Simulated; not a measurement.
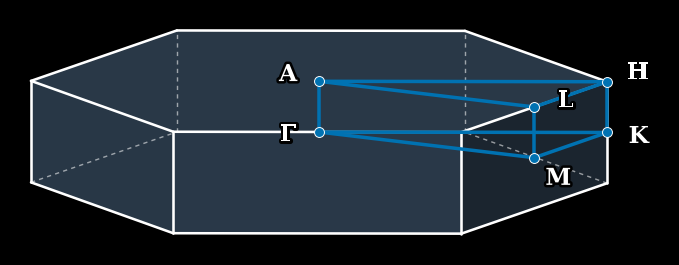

The figure shows the first Brillouin zone with its special points and a band path. Crystal: NaNbS2, coordinates from a relaxation with the program, DFT, PAW plane waves, pbe. Geometry calculated from the standardised cell; symmetry tolerance 0.002 Å.

Labels and path follow the convention of Hinuma et al. (2017), as computed by seekpath.

Name the Bravais lattice of the crystal.

Answer. A primitive hexagonal lattice (hP; extended symbol hP2). The zone is a hexagonal prism in its combinatorial type: 8 faces (6 with 4 edges, 2 with 6 edges), 18 edges, 12 vertices.

Write the standard path through the labelled points.

Answer. Γ–M–K–Γ–A–L–H–A | L–M | H–K

Timing: the run behind this (8 atoms in its input) took 2.2 min on 2 threads (processor not recorded). The program was a development build.
